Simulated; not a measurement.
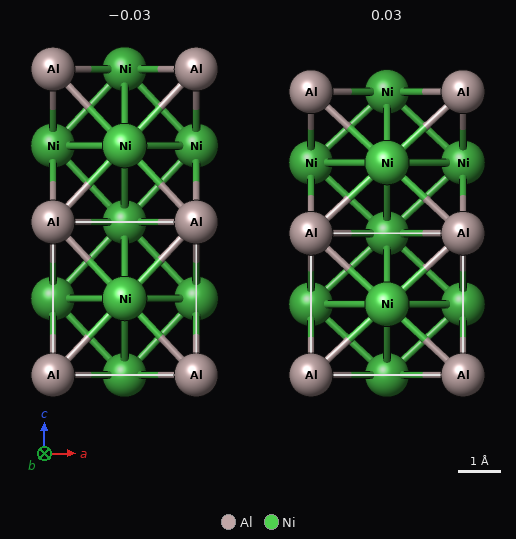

Solid AlNi3 (set up in Pm-3m), under biaxial strain in the a–b plane (c relaxed, atoms fixed by symmetry), with energies (extrapolated to zero smearing) counted from the relaxed crystal, which is the row at zero. The picture shows the first and the last member. Style: ball-and-stick. Shown: the cell of the calculation, repeated 1 × 1 × 2 with one cell outlined, along the b axis.

Computed with an electronic-structure code: DFT PBEsol, scalar-relativistic, plane waves, PAW. Set-up: plane-wave cutoff 420 eV; k-point mesh 14 × 14 × 14; occupations gaussian; smearing width 0.1 eV; collinear spin; force threshold 0.008 eV/Å.

```tsv
strain	energy (meV/atom)	a (Å)	c (Å)
−0.03	16.49	3.414	3.646
−0.02	7.04	3.449	3.605
−0.01	1.69	3.484	3.562
0.0	0.00	3.519	3.519
0.01	1.51	3.554	3.475
0.02	?	?	?
0.03	11.94	3.625	3.377
```

**One row is withheld. What does the calculation give there?**

A parabola through three neighbouring rows (0.0, 0.01, 0.03) gives, with Lagrange weights, (−0.3333)(0.00) + (1.0000)(1.51) + (0.3333)(11.94) = 5.49 meV/atom. The calculation gives 5.76 meV/atom (a = 3.589 Å, c = 3.428 Å). The estimate is 0.27 meV/atom too low. From the first member to the last: Al–Ni 2.414 → 2.563 Å, Ni–Ni 2.414 → 2.563 Å, Al–Ni 2.497 → 2.477 Å.

The whole series:

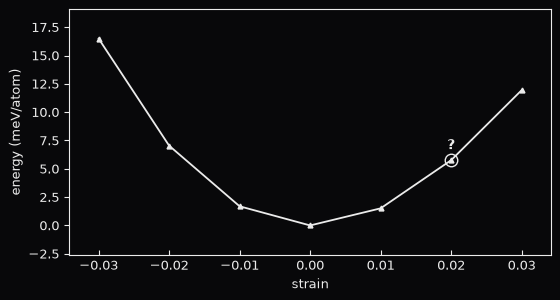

The cells carry a magnetic moment (0.6 to 0.6 μB per cell, summed over the sites, first to last member); only the order that this cell allows was tried.

Wall times with 4 atoms in the input, where recorded: PBEsol single point, 15 s on one thread of Intel Xeon 6975P-C (Granite Rapids); PBEsol cell relaxation (6 runs), 2.2 to 3.6 min each on one thread of Intel Xeon Platinum 8559C (Emerald Rapids). Launch command: `dft run input.yaml --threads 1 --pin off --max-ram 2560MiB --backend cpu --events-out ev --progress --plain --runs-dir out`. Each time covers all that its run computed. The hosts were shared, and the program was a development build.
